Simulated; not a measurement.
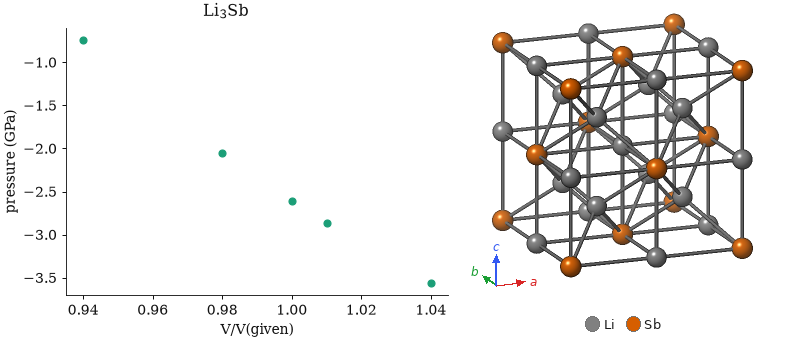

The picture above shows the pressure against V/V(given) for Li₃Sb, space group Fm-3m (No. 225). The conventional cell is drawn beside the plot.

Starting cell:
```yaml
crystal:
  lattice:
    - [0.00000, 3.27950, 3.27950]
    - [3.27950, 0.00000, 3.27950]
    - [3.27950, 3.27950, 0.00000]
  atoms:
    - { symbol: Li, position: [0.50000, 0.50000, 0.50000] }
    - { symbol: Li, position: [0.25000, 0.25000, 0.25000] }
    - { symbol: Li, position: [0.75000, 0.75000, 0.75000] }
    - { symbol: Sb, position: [0.00000, 0.00000, 0.00000] }
```

Method: periodic Kohn-Sham DFT of a crystal at fixed atoms, scaled to the stated factor times the given cell; pressure positive in compression. Level: LDA.

method frozen-core PAW; relativity scalar; k mesh 11×11×11; occupations Fermi–Dirac; smearing width 0.08 eV; wave cutoff 420 eV; PAW set soft_2.

V(given) is 17.64 Å³/atom.

> What does the pressure do across the range?

It falls from −0.741 GPa at V/V(given) 0.94 to −3.565 GPa at 1.04.

Keep in mind: PAW files made with PBE; no spin-orbit coupling on heavy atoms; the volumes run don't bracket the minimum of the energy, so any equilibrium value is extrapolated.

Time and hardware: 5 timed runs behind this (inputs of 4 atoms) needed 2.4 to 20 s of wall time each (median 2.7 s), on one thread of Intel Xeon 6975P-C (Granite Rapids). Launch command: `dft run input.yaml --threads 1 --pin off --max-ram 4096MiB --backend cpu --events-out ev --progress --plain --runs-dir out`. The hosts were shared with other jobs. The program was a development build.
